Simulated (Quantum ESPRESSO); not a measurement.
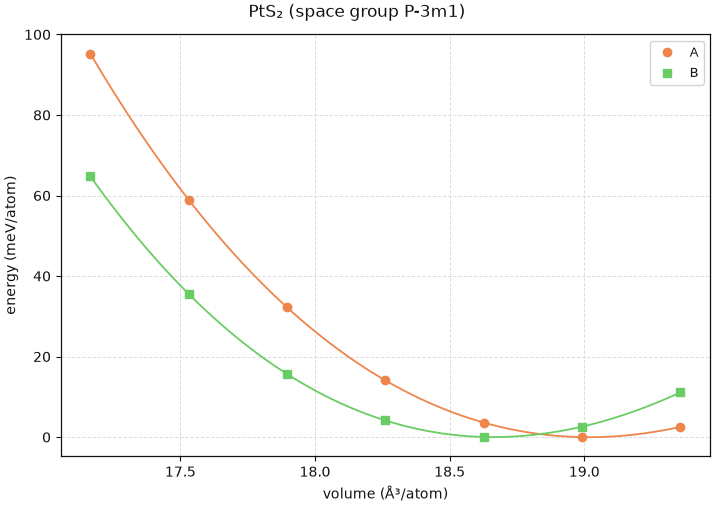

Plotted: energy against volume, with one curve for each functional, for PtS₂ (space group P-3m1). The labels are replaced by letters. In alphabetical order the cases are: LDA; PBEsol.

Computed with Quantum ESPRESSO 7.5: plane-wave DFT, no spin polarisation; energies at scaled volumes of the given cell, shape and fractions fixed, counted from the fit's minimum, third-order Birch-Murnaghan fit. All runs: no spin polarisation.

k mesh 9×9×5; occupations Fermi–Dirac; smearing width 0.05 eV.

### Which letter stands for which functional?

A: PBEsol; B: LDA.

Keep in mind: spin-orbit coupling left out, heavy elements; the atomic fractions, and in a volume scan the shape, are frozen while scaling, which makes layered, chain and framework solids too stiff.

Timing: 16 timed runs behind this (inputs of 3 atoms) took 56 s to 8 min of wall time each (median 66 s), on one thread of Arm Neoverse V2. The hosts were shared with other jobs.
